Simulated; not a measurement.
```
CELL_PARAMETERS angstrom
3.05050 0.00000 0.00000
-1.52525 2.64181 0.00000
0.00000 0.00000 5.25353
ATOMIC_POSITIONS crystal
Co 0.00000 0.00000 0.00950
Co 0.33333 0.66667 0.50950
O 0.00000 0.00000 0.36550
O 0.33333 0.66667 0.86550
```

Space group P6₃mc; a cell that goes back to a database of computed crystals (as listed there, or changed since), not necessarily the ambient phase; spin-polarised.

All numbers below come from an electronic-structure code, DFT PBEsol, scalar-relativistic, plane waves, PAW.

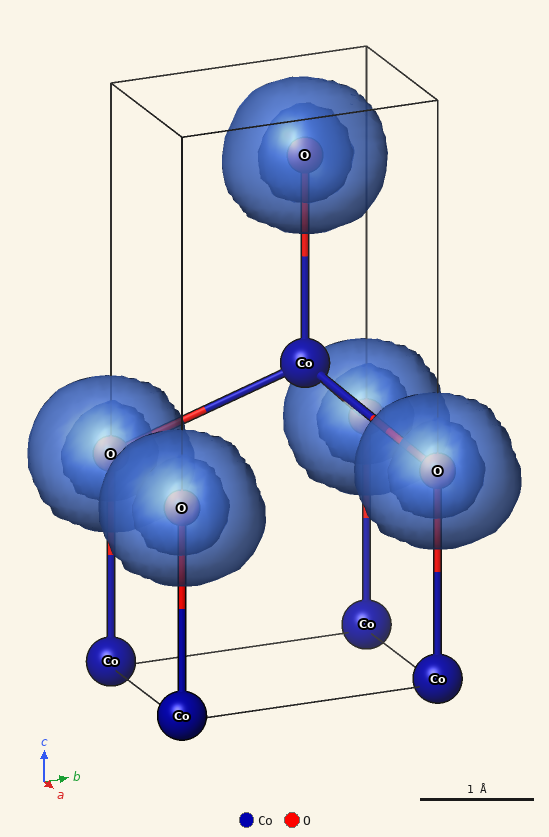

CoO. Isosurface of the electron localisation function at 0.75 (blue), seen slightly off an axis. Core shells and regions of very low density are left out. Sticks mark near contacts.

In a PAW calculation such maps are meaningful between the atoms, not at the nuclei.

Question: Identify the bonds, lone pairs and shells in this picture.

Answer: The ELF exceeds this value in two regions wrapped around O (the valence shell of each), counted in one cell of 4 atoms. Regions shared between cells count once. Profiles from the grid: Co–O (1.87 Å): the ELF peaks at about 0.85 in the valence shell of O, 0.6 Å from its nucleus, and is about 0.20 at the midpoint; no shared electron pair shows on this line. Co–O (1.92 Å): the ELF peaks at about 0.85 in the valence shell of O, 0.6 Å from its nucleus, and is about 0.20 at the midpoint; no shared electron pair shows on this line.

Question: Which magnetic arrangement did the calculation end in?

Answer: Antiferromagnetic in this solution, which needn't be the ground state, with some nearest magnetic neighbours parallel and some opposed; site moments Co: +1.9 μB and −1.9 μB in one cell of 4 atoms, with smaller moments on other sites: O (±0.14 μB).
